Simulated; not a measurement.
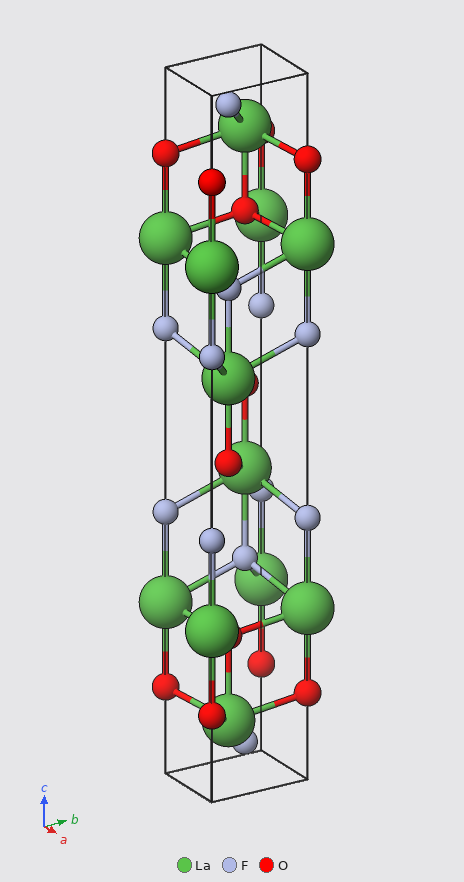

The image is a ball-and-stick drawing of a crystal, viewed slightly off an axis. The lines enclose the conventional unit cell; boundary atoms appear with their images. Cell: a = 4.08 Å, b = 4.08 Å, c = 20.33 Å, α = 90.00°, β = 90.00°, γ = 120.00°.

Shown is a structure as deposited in the Crystallography Open Database, scaled to 101.7 % of the listed volume, as it stood before any relaxation. It went into a calculation with the program.

Question: Caption:

Answer: It has the composition LaOF. The atoms follow space group R-3m (No. 166); the Bravais lattice is rhombohedral (trigonal R). Content of the cell: 6 La, 6 O, 6 F (Z = 6). The coordination shell of La holds four F and four O in a distorted cubic arrangement (about 2.6 Å to F, 2.4 Å to O). F bonds to four La in a distorted tetrahedral arrangement at about 2.6 Å. The coordination shell of O holds four La in a distorted tetrahedral arrangement at about 2.4 Å. The bonds build a three-dimensional framework.

Theory: DFT, PAW plane waves, PBE. Numerical settings: a basis cut at 420 eV, k-points about 0.26 Å⁻¹ apart, Gaussian smearing of 0.096 eV, no spin polarisation.

Question: Metal or not?

Answer: An insulator at this level, with a gap of 4.31 eV on the k-mesh.

Question: List the Bader charges.

Answer: La +2.15 e; O -1.33 e; F -0.82 e.

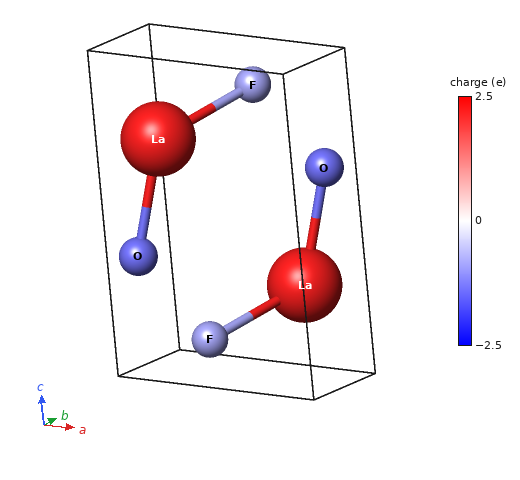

The atoms coloured by those charges. The run's cell of 6 atoms is drawn, so axes and origin can differ from the first picture.

Question: Does this geometry sit at a stationary point of the energy?

Answer: No. The largest force is 0.23 eV/Å, on La. The pressure is -0.8 GPa, so the cell would contract.

The run behind this (6 atoms in its input) took 32 s of wall time on one thread (processor not recorded). The program was a development build.
